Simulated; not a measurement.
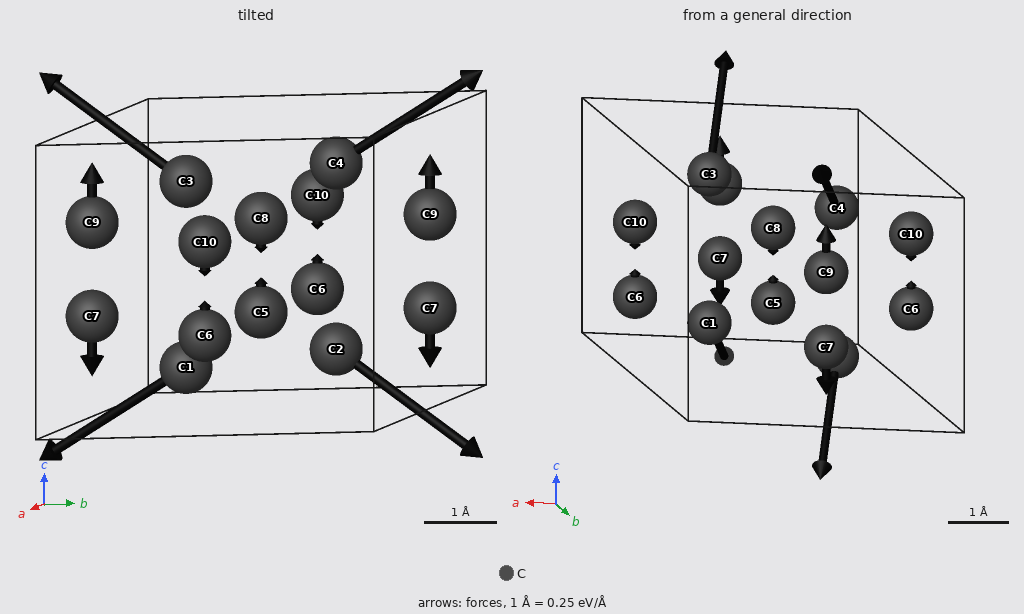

This spheres-only model is shown slightly off an axis and from a general direction. Lines trace the edges of the simulation cell. The arrows are the computed forces on the atoms.

System: C. Computed with DFT r2SCAN, scalar-relativistic, plane waves, PAW. Settings: an energy cutoff of 500 eV, the zone sampled with 12×12×10 points, Gaussian smearing of 0.15 eV, no spin polarisation.

> Has this structure been optimised to equilibrium?

No. The atoms still feel forces of up to about 0.57 eV/Å, far above a usual threshold of 0.01 to 0.03 eV/Å.

> Identify the atom with the maximum force.

C1, C2, C3 and C4, about 0.57 eV/Å.

Origin of the cell: a structure as deposited in the Crystallography Open Database. The cell was then strained or its atoms displaced on purpose. It went into a calculation with the program.

Cost: the r2SCAN single point behind this (10 atoms in its input) took 50 s of wall time on 2 threads of Arm Neoverse V1, with a peak memory of 0.9 GiB. The host was shared, and the program was a development build.
